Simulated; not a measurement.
```
W Se
1.0
     1.66035   -2.87581    0.00000
     1.66035    2.87581    0.00000
     0.00050    0.00029   45.77198
W Se
6 12
Cartesian
  1.6607 0.9588 34.3294
  1.6606 -0.9585 19.0723
  0.0000 0.0000 3.8146
  1.6606 0.9587 26.7006
  3.3211 0.0002 41.9583
  1.6604 -0.9586 11.4435
  1.6607 0.9588 40.2798
  1.6606 -0.9585 25.0226
  3.3207 0.0000 9.7655
  1.6606 0.9587 17.3938
  0.0004 0.0002 32.6514
  1.6604 -0.9586 2.1366
  1.6607 0.9588 43.6363
  1.6606 -0.9585 28.3786
  3.3207 0.0000 13.1215
  1.6606 0.9587 20.7503
  1.6607 2.8760 36.0074
  1.6604 -0.9586 5.4926
```

Space group R-3m (the run itself found C2/m).

Method: DFT PBE, scalar-relativistic, plane waves, PAW.

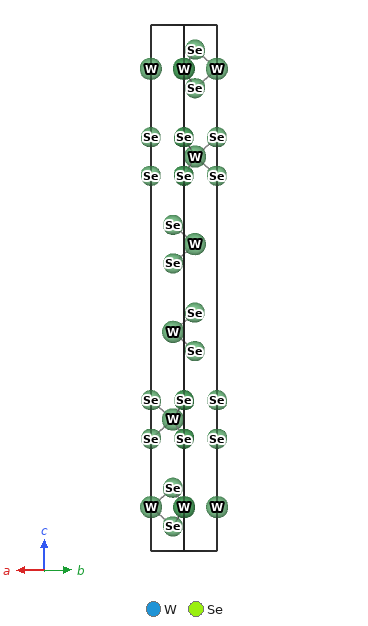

WSe₂. Isosurface of the valence electron density at 0.8 e/Å³ (green), seen along [110]. Sticks mark near contacts.

The density is the valence pseudo-density of a PAW calculation; it isn't the true density close to the nuclei.

> How is the density connected at this value?

At this value the density breaks into separate islands; it holds about 70 % of the electrons treated as valence (semicore included). It bridges none of the near contacts. It is pinched off along the sampled W–Se (2.55 Å) contacts. On the grid the lowest density along these lines, outside the cores, is 0.54 e/Å³ (W–Se, 2.55 Å).

The PBE single point behind this (6 atoms in its input) took 15 s (wall time) on 2 threads of Intel Xeon at 2.7 GHz, with a peak memory of 0.64 GiB. The command was `dft run input.yaml --threads 2 --pin off --max-ram 5120MiB --backend cpu --events-out ev --progress --plain --runs-dir out`. The host was shared with other jobs. The program was a development build.
